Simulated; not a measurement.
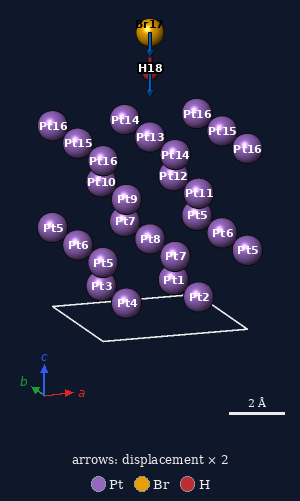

A constrained relaxation of a slab of composition HPt16Br (cut from the Fm-3m phase). The starting structure is drawn; blue arrows show the displacements, magnified 2 times.

The picture is a ball-and-stick view of the cell of the calculation, outlined in the plane, without the vacuum (origin shifted), seen slightly off an axis.

Case: 1 HBr a cell, inverted, over a top Pt site. The slab is the (1 0 0) face of Pt with HBr on it. 8 atoms are held fixed.

Method: DFT PBE, scalar-relativistic, plane waves, PAW.

Input
```yaml
crystal:
  lattice:
    - [5.6145835603, 0.0, 0.0]
    - [0.0, 5.6145835603, 0.0]
    - [0.0, 0.0, 25.4841651636]
  atoms:
    - { symbol: Pt, position: [0.25, 0.25, 0.3139204266] }
    - { symbol: Pt, position: [0.25, 0.75, 0.3139204266] }
    - { symbol: Pt, position: [0.75, 0.25, 0.3139204266] }
    - { symbol: Pt, position: [0.75, 0.75, 0.3139204266] }
    - { symbol: Pt, position: [0.5, 0.5, 0.3918140928] }
    - { symbol: Pt, position: [0.5, 0.0, 0.3918140928] }
    - { symbol: Pt, position: [0.0, 0.5, 0.3918140928] }
    - { symbol: Pt, position: [0.0, 0.0, 0.3918140928] }
    - { symbol: Pt, position: [0.75, 0.75, 0.468045613] }
    - { symbol: Pt, position: [0.75, 0.25, 0.468045613] }
    - { symbol: Pt, position: [0.25, 0.75, 0.468045613] }
    - { symbol: Pt, position: [0.25, 0.25, 0.468045613] }
    - { symbol: Pt, position: [0.0, 0.0, 0.543027147] }
    - { symbol: Pt, position: [0.0, 0.5, 0.543027147] }
    - { symbol: Pt, position: [0.5, 0.0, 0.543027147] }
    - { symbol: Pt, position: [0.5, 0.5, 0.543027147] }
    - { symbol: Br, position: [0.0, 0.0, 0.6983785181] }
    - { symbol: H, position: [0.0, 0.0, 0.6383804765] }
basis:
  ecutwfc: 420
kpoints:
  mp_grid: { grid: [4, 4, 1] }
hamiltonian:
  xc: pbe
scf:
  occupations: { method: gaussian, width: 0.1 }
output:
  forces: true
  eigenvalues: true
  write_density: true
  write_potential: true
  elf: true
  volumetric_format: npy
relax:
  adjacent_minimum: "off"
  f_tol: 0.04
  max_steps: 100
  constraints: [{ sites: [0, 1, 2, 3, 4, 5, 6, 7] }]
efield:
  axis: 3
  dipole_correction: true
  ramp_width: 0.04
```

Run as
```bash
dft run input.yaml --threads 4 --pin off --max-ram 10240MiB --backend cpu --events-out ev --progress --plain --runs-dir out
```

Question: What happened in the run?

Answer: Over 5 geometry steps the energy falls by 0.130 eV per cell of the calculation. The largest force component goes from 1.3 to 0.0046 eV/Å. Br17 moves most: 0.49 Å along the normal (−c). By element the largest moves are Br 0.49 Å, H 0.48 Å, Pt 0.03 Å. The cell doesn't change. Near-neighbour distances that change, for instance: Br17–H18 1.529 → 1.523 Å. Cost: 76 s on 4 threads of Intel(R) Xeon(R) 6975P-C (Granite Rapids), with other jobs on the host, peak memory 2.6 GiB.

Limits of the set-up: the periodic images lie only 5.6 Å apart, so the values are limited by the cell's size.
